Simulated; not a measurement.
Here is a crystal structure:

```cif
data_structure
_symmetry_space_group_name_H-M 'P 1'
_symmetry_Int_Tables_number 1
_cell_length_a 3.5571
_cell_length_b 3.5571
_cell_length_c 15.2047
_cell_angle_alpha 90.000
_cell_angle_beta 90.000
_cell_angle_gamma 120.000
_cell_volume 166.61
loop_
_atom_site_label
_atom_site_type_symbol
_atom_site_fract_x
_atom_site_fract_y
_atom_site_fract_z
_atom_site_occupancy
Te1 Te 0.33333 0.66667 0.63109 1
Te2 Te 0.66667 0.33333 0.13109 1
Te3 Te 0.33333 0.66667 0.86891 1
Te4 Te 0.66667 0.33333 0.36891 1
Mo1 Mo 0.33333 0.66667 0.25000 1
Mo2 Mo 0.66667 0.33333 0.75000 1
```

Work out the structure from the coordinates.

Answer. The material is Te2Mo. Space group P6_3/mmc (No. 194), lattice primitive hexagonal. It belongs to the family called 2H molybdenite (MoS₂) type. The cell has 6 atoms, namely 4 Te, 2 Mo. The Te atoms are each bonded to three Mo in a trigonal pyramidal arrangement at 2.74 Å. About every Mo there are six Te in a trigonal prismatic arrangement at 2.74 Å. The contacts within bonding distance build Te2Mo layers parallel to (001).

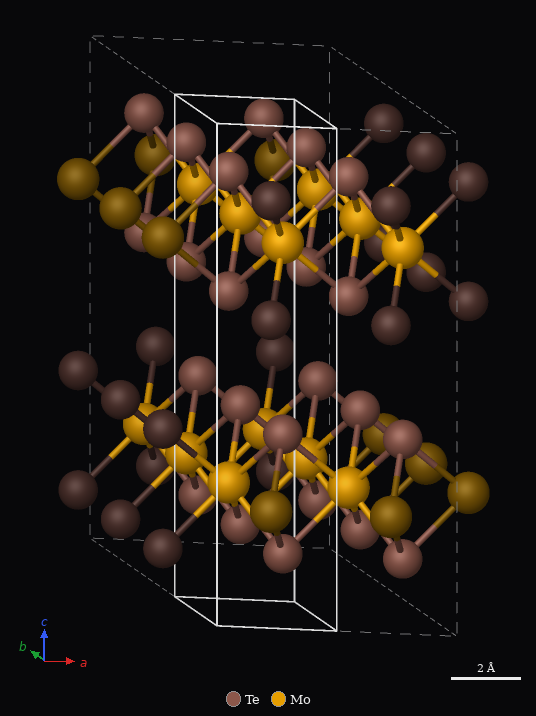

We look at a ball-and-stick model of the crystal slightly off an axis. One conventional unit cell is drawn solid; the view covers 2×3×1 cells. Neighbours across the faces are drawn wherever a bond reaches them, in fainter colours.

Its origin is a structure as deposited in the Crystallography Open Database. Earlier steps of the study, as a rule a relaxation of our own, may have changed the cell and positions, so they can lie some per cent off the listed ones. It went into a calculation with the program.
